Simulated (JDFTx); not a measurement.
**Run report: N, single-point calculation at one volume of an equation of state**

System: N (P6₃/mmc, 4 atoms in the cell).
Method: Kohn-Sham DFT of a periodic cell, PBE, PseudoDojo-SR-PBE-0.5-standard, no spin polarisation (JDFTx 1.7.0 (patched build)).

The structure derives from a Materials Project entry. It belongs to a series of runs on one base structure; here: volume scaled by 1.06.

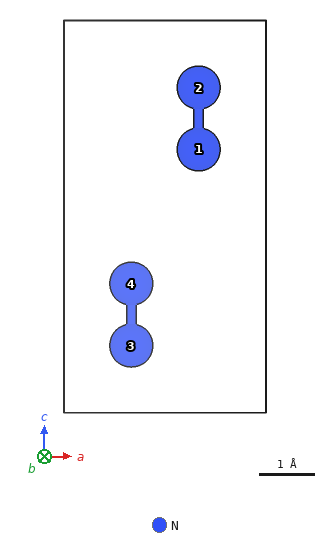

**Figure 1.** The structure (ball-and-stick view of the cell of the calculation, along the b axis; atoms are numbered from 1 in the order of the input). Near neighbours in the crystal (not all of them lie inside the picture): N has 1 N at 1.13 Å.

## Summary

```csv
quantity,value
outcome,converged
space group (tolerance 0.01 Å),P6₃/mmc (194)
electrons treated,20
free energy,−1085.7399 eV
gap on the k-point mesh,6.92 eV
pressure,−3.23 GPa
largest force (length of the vector),3.147 eV/Å
hardware,"1 thread of Arm Neoverse V1, 24 GiB of memory available, shared host"
wall time,4.1 min
peak memory,0.29 GiB
```

## Input
```
lattice \
    8.0293782879    -4.0146891441     0.0000000000 \
    0.0000000000     6.9536455741     0.0000000000 \
    0.0000000000     0.0000000000    13.4990904096
coords-type Lattice
ion N      0.6666666667     0.3333333333     0.6710699600 1
ion N      0.6666666667     0.3333333333     0.8289300400 1
ion N      0.3333333333     0.6666666667     0.1710699600 1
ion N      0.3333333333     0.6666666667     0.3289300400 1

ion-species pseudo/N.upf
elec-cutoff 42 336
elec-ex-corr gga-PBE
kpoint-folding 7 7 4
elec-smearing Fermi 0.0018374661
elec-n-bands 16
electronic-SCF nIterations 100 energyDiffThreshold 1e-09
electronic-minimize nIterations 30 energyDiffThreshold 1e-7
forces-output-coords Cartesian

dump-name run.$VAR
dump End Ecomponents EigStats BandEigs Kpoints Forces Stress
```

Run as:
```bash
jdftx -c 1 -i N.in -o N.out
```

## What the program printed
```
*************** JDFTx 1.7.0 (patched build) ***************

Input parsed successfully to the following command list (including defaults):
[... the input with its defaults ...]

---------- Setting up symmetries ----------

Found 24 point-group symmetries of the bravais lattice
Found 24 space-group symmetries with basis
Applied RMS atom displacement 4.63576e-10 bohrs to make symmetries exact.

---------- Initializing the Grid ----------
R =
[      8.02938     -4.01469            0  ]
[            0      6.95365            0  ]
[            0            0      13.4991  ]
unit cell volume = 753.701
G =
[   0.782525   0.451791         -0  ]
[          0   0.903581          0  ]
[          0         -0   0.465452  ]
Minimum fftbox size, Smin = [  68  68  112  ]
Chosen fftbox size, S = [  70  70  112  ]

---------- Initializing tighter grid for wavefunction operations ----------
R =
[      8.02938     -4.01469            0  ]
[            0      6.95365            0  ]
[            0            0      13.4991  ]
unit cell volume = 753.701
G =
[   0.782525   0.451791         -0  ]
[          0   0.903581          0  ]
[          0         -0   0.465452  ]
Minimum fftbox size, Smin = [  48  48  80  ]
Chosen fftbox size, S = [  48  48  80  ]

---------- Exchange Correlation functional ----------
Initalized PBE GGA exchange.
Initalized PBE GGA correlation.

---------- Setting up pseudopotentials ----------
Width of ionic core gaussian charges (only for fluid interactions / plotting) set to 0

Reading pseudopotential file 'pseudo/N.upf':
  'N' pseudopotential, 'PBE' functional
  Generated using ONCVPSP code by D. R. Hamann
  5 valence electrons, 2 orbitals, 4 projectors, 1001 radial grid points, with lMax = 1
    2S    l: 0   occupation:  2.0   eigenvalue: -0.682907
    2P    l: 1   occupation:  3.0   eigenvalue: -0.260548
  Core radius for overlap checks: 1.31 bohrs.

Initialized 1 species with 4 total atoms.

Folded 1 k-points by 7x7x4 to 196 k-points.

---------- Setting up k-points, bands, fillings ----------
Reduced to 24 k-points under symmetry.
Computing the number of bands and number of electrons
Calculating initial fillings.
nElectrons:  20.000000   nBands: 16   nStates: 24

----- Setting up reduced wavefunction bases (one per k-point) -----
average nbasis = 9797.730 , ideal nbasis = 9798.665

---------- Setting up ewald sum ----------
Optimum gaussian width for ewald sums = 2.881596 bohr.
Real space sum over 1089 unit cells with max indices [  5  5  4  ]
Reciprocal space sum over 3211 terms with max indices [  6  6  9  ]

---------- Allocating electronic variables ----------
Initializing wave functions:  linear combination of atomic orbitals
N pseudo-atom occupations:   s ( 2 )  p ( 3 )
	FillingsUpdate:  mu: -0.200000000  nElectrons: 20.000000
LCAOMinimize: Iter:   0  F: -39.3735605429443183  |grad|_K:  1.865e-03  alpha:  1.000e+00
	FillingsUpdate:  mu: -0.200000000  nElectrons: 20.000000
LCAOMinimize: Iter:   1  F: -39.3852660616707055  |grad|_K:  1.821e-04  alpha:  9.599e-01  linmin:  4.257e-01  cgtest: -8.681e-01
LCAOMinimize: 	Bad step direction: g.d > 0.
[... 10 lines of inner loops ...]
	FillingsUpdate:  mu: -0.200000000  nElectrons: 20.000000
LCAOMinimize: Iter:   5  F: -39.3853655304604189  |grad|_K:  6.130e-09  alpha:  6.299e-01  linmin: -7.111e-02  cgtest:  9.996e-01
LCAOMinimize: Encountered beta<0, resetting CG.
LCAOMinimize: Converged (|Delta F|<1.000000e-06 for 2 iters).

-------- Electronic minimization -----------
Will mix electronic density at each iteration.
	FillingsUpdate:  mu: -0.200000000  nElectrons: 20.000000
	FillingsUpdate:  mu: -0.200000000  nElectrons: 20.000000
SCF: Cycle:  0   F: -39.771786466625187   dF: -3.864e-01   |Residual|: 4.518e-01   |deigs|: 1.110e-01
	FillingsUpdate:  mu: -0.100000000  nElectrons: 20.000000
SCF: Cycle:  1   F: -39.864333260719484   dF: -9.255e-02   |Residual|: 1.958e-01   |deigs|: 7.244e-02
	FillingsUpdate:  mu: -0.100000000  nElectrons: 20.000000
SCF: Cycle:  2   F: -39.899252221826899   dF: -3.492e-02   |Residual|: 4.256e-02   |deigs|: 5.778e-02
	FillingsUpdate:  mu: -0.100000000  nElectrons: 20.000000
SCF: Cycle:  3   F: -39.900037118009294   dF: -7.849e-04   |Residual|: 2.180e-02   |deigs|: 5.178e-03
	FillingsUpdate:  mu: -0.100000000  nElectrons: 20.000000
SCF: Cycle:  4   F: -39.900059720615857   dF: -2.260e-05   |Residual|: 1.049e-02   |deigs|: 3.050e-03
	FillingsUpdate:  mu: -0.100000000  nElectrons: 20.000000
SCF: Cycle:  5   F: -39.900187230278966   dF: -1.275e-04   |Residual|: 3.025e-03   |deigs|: 2.901e-03
	FillingsUpdate:  mu: -0.100000000  nElectrons: 20.000000
SCF: Cycle:  6   F: -39.900199201832862   dF: -1.197e-05   |Residual|: 2.036e-03   |deigs|: 1.197e-03
	FillingsUpdate:  mu: -0.100000000  nElectrons: 20.000000
SCF: Cycle:  7   F: -39.900201950932328   dF: -2.749e-06   |Residual|: 1.020e-03   |deigs|: 2.709e-04
	FillingsUpdate:  mu: -0.100000000  nElectrons: 20.000000
SCF: Cycle:  8   F: -39.900203378960754   dF: -1.428e-06   |Residual|: 1.583e-04   |deigs|: 2.982e-04
	FillingsUpdate:  mu: -0.100000000  nElectrons: 20.000000
SCF: Cycle:  9   F: -39.900203675383025   dF: -2.964e-07   |Residual|: 1.305e-04   |deigs|: 3.011e-05
	FillingsUpdate:  mu: -0.100000000  nElectrons: 20.000000
SCF: Cycle: 10   F: -39.900203853269574   dF: -1.779e-07   |Residual|: 1.423e-04   |deigs|: 1.541e-04
	FillingsUpdate:  mu: -0.100000000  nElectrons: 20.000000
SCF: Cycle: 11   F: -39.900203900336763   dF: -4.707e-08   |Residual|: 1.266e-04   |deigs|: 8.284e-05
	FillingsUpdate:  mu: -0.100000000  nElectrons: 20.000000
SCF: Cycle: 12   F: -39.900203928365400   dF: -2.803e-08   |Residual|: 1.506e-04   |deigs|: 1.066e-04
	FillingsUpdate:  mu: -0.100000000  nElectrons: 20.000000
SCF: Cycle: 13   F: -39.900203936621267   dF: -8.256e-09   |Residual|: 1.726e-04   |deigs|: 4.929e-05
	FillingsUpdate:  mu: -0.100000000  nElectrons: 20.000000
SCF: Cycle: 14   F: -39.900203936445024   dF: +1.762e-10   |Residual|: 2.478e-04   |deigs|: 1.435e-05
	FillingsUpdate:  mu: -0.100000000  nElectrons: 20.000000
SCF: Cycle: 15   F: -39.900203944514828   dF: -8.070e-09   |Residual|: 2.490e-05   |deigs|: 2.275e-05
	FillingsUpdate:  mu: -0.100000000  nElectrons: 20.000000
SCF: Cycle: 16   F: -39.900203944297758   dF: +2.171e-10   |Residual|: 5.646e-05   |deigs|: 8.469e-06
	FillingsUpdate:  mu: -0.100000000  nElectrons: 20.000000
SCF: Cycle: 17   F: -39.900203944635436   dF: -3.377e-10   |Residual|: 2.057e-05   |deigs|: 6.244e-06
	FillingsUpdate:  mu: -0.100000000  nElectrons: 20.000000
SCF: Cycle: 18   F: -39.900203944722016   dF: -8.658e-11   |Residual|: 4.717e-06   |deigs|: 2.923e-06
SCF: Converged (|Delta E|<1.000000e-09 for 2 iters).

Setting wave functions to eigenvectors of Hamiltonian

# Stress tensor in Cartesian coordinates [Eh/a0^3]:
[ -4.74358e-06            0            0  ]
[            0 -4.74358e-06            0  ]
[            0            0  0.000339222  ]

# Ionic positions in lattice coordinates:
ion N   0.666666666666667   0.333333333333333   0.671069960000000 1
ion N   0.666666666666667   0.333333333333333   0.828930040000000 1
ion N   0.333333333333333   0.666666666666667   0.171069960000000 1
ion N   0.333333333333333   0.666666666666667   0.328930040000000 1

# Forces in Cartesian coordinates:
force N  -0.000000000000000   0.000000000000000   0.061195453288944 1
force N  -0.000000000000000  -0.000000000000000  -0.061195453288943 1
force N  -0.000000000000000   0.000000000000000   0.061195453288944 1
force N  -0.000000000000000  -0.000000000000000  -0.061195453288944 1

# Energy components:
   Eewald =      -15.2739299572060805
       EH =       19.0704336247789570
     Eloc =      -56.9805209530556169
      Enl =       -3.3308709316766500
      Exc =      -11.7855498782487160
 Exc_core =        1.5906703968108475
       KE =       26.8095637538752456
-------------------------------------
     Etot =      -39.9002039447220156

IonicMinimize: Iter:   0  F: -39.900203944722016  |grad|_K:  3.533e-02
IonicMinimize: None of the convergence criteria satisfied after 0 iterations.

#--- Lowdin population analysis ---
# oxidation-state N +0.090 +0.090 +0.090 +0.090

Dumping 'run.eigStats' ...
	eMin: -0.895572 at state 0 ( [ +0.000000 +0.000000 +0.000000 ] spin 0 )
	HOMO: -0.227625 at state 0 ( [ +0.000000 +0.000000 +0.000000 ] spin 0 )
	mu  : -0.100000
	LUMO: +0.026791 at state 21 ( [ +0.285714 +0.285714 +0.000000 ] spin 0 )
	eMax: +0.241889 at state 21 ( [ +0.285714 +0.285714 +0.000000 ] spin 0 )
	HOMO-LUMO gap: +0.254416
	Optical gap  : +0.263511 at state 18 ( [ +0.142857 +0.428571 +0.000000 ] spin 0 )
Done!
```

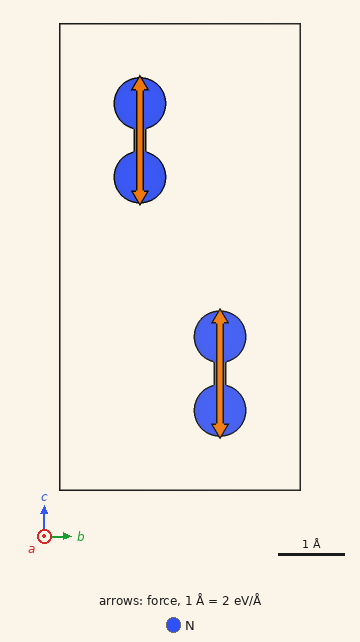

**Figure 2.** Forces on the atoms as orange arrows (ball-and-stick view of the cell of the calculation, along the a axis; atoms are numbered from 1 in the order of the input). The largest act on all 4 N atoms (3.15 eV/Å). The geometry is not a stationary point of this energy.
